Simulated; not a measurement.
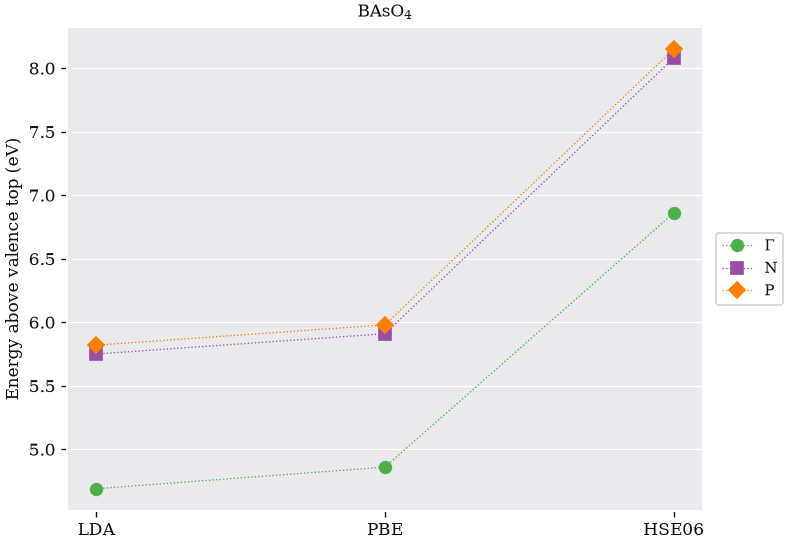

Lowest conduction level at each named k point, counted from the valence-band top at N, by several methods on one cell of BAsO$_{4}$, space group I-4 (No. 82), 6 atoms in the primitive cell, relaxed with r2SCAN; a = 4.485 Å, c = 6.813 Å (tetragonal axes). All runs are without spin-orbit coupling and carry no moments. In reduced coordinates of the cell that was run, N is (0.5, 0, 0) and P is (0.75, −0.25, −0.25). The cell is at 7 GPa in PBE.

```csv
method,program,Γ (eV),N (eV),P (eV)
LDA,unnamed code,4.69,5.75,5.82
PBE,unnamed code,4.86,5.91,5.98
HSE06,unnamed code,6.86,8.08,8.15
```

Q: Estimate the PBE0 values. It was run as: PBE0, built-in PAW set, 4×4×4 k mesh, 420 eV cutoff, fixed occupations.

A: PBE0 keeps the long-range exact exchange that HSE06 screens off, so it lies above HSE06, here by 0.77 eV at Γ. PBE0 gives 7.63 eV at Γ, 8.87 eV at N and 8.94 eV at P, which is +2.77 eV from PBE at Γ.

Q: Does PBE0 shift these levels rigidly from PBE?

A: The shifts are +2.77 eV at Γ, +2.96 eV at N and +2.96 eV at P, and at points that aren't plotted +2.98 eV (X), +3.04 eV (Z), +3.00 eV (Σ) and +2.98 eV (Y): over the named points that both runs hold, a spread of 0.27 eV on a mean of 2.96 eV, so one shift describes them only roughly.

Q: How do the methods rank at Γ?

A: From low to high: LDA 4.69, PBE 4.86, HSE06 6.86, PBE0 7.63 eV.

Settings. LDA: built-in PAW set, 8×8×8 k mesh, 420 eV cutoff, fixed occupations. PBE: built-in PAW set, 8×8×8 k mesh, 420 eV cutoff, Fermi-Dirac smearing of 0.02 eV. HSE06: built-in PAW set, 4×4×4 k mesh, 420 eV cutoff, fixed occupations.

These are four of the 7 methods that were run on this cell. Spin-orbit coupling is left out, which matters for As. LDA, HSE06 and PBE0: the PAW data sets were made with another functional. LDA, GGA and most meta-GGA functionals understate gaps. HSE06 and PBE0: the k mesh is coarse, so the values aren't converged, least of all with exact exchange. In reduced coordinates of the cell that was run, X is (0.5, −0.5, 0), Z is (0.5, 0.5, −0.5), Σ is (0.358, −0.358, 0.358) and Y is (0.5, −0.5, 0.217).

Wall time of the runs with 6 atoms in the input: LDA single point, 5.1 s on 2 threads; PBE band structure, 7.2 s on 2 threads; HSE06 single point, 56 s on one NVIDIA H100 GPU, with 2 threads; PBE0 single point, 63 s on one NVIDIA H100 GPU, with 2 threads. They ran on 2 threads of AMD EPYC 7R13 (Zen 3), plus one NVIDIA H100 GPU for 2 of the runs. The times give a sense of scale, and aren't a controlled comparison. The hosts were shared with other jobs. The program was a development build.
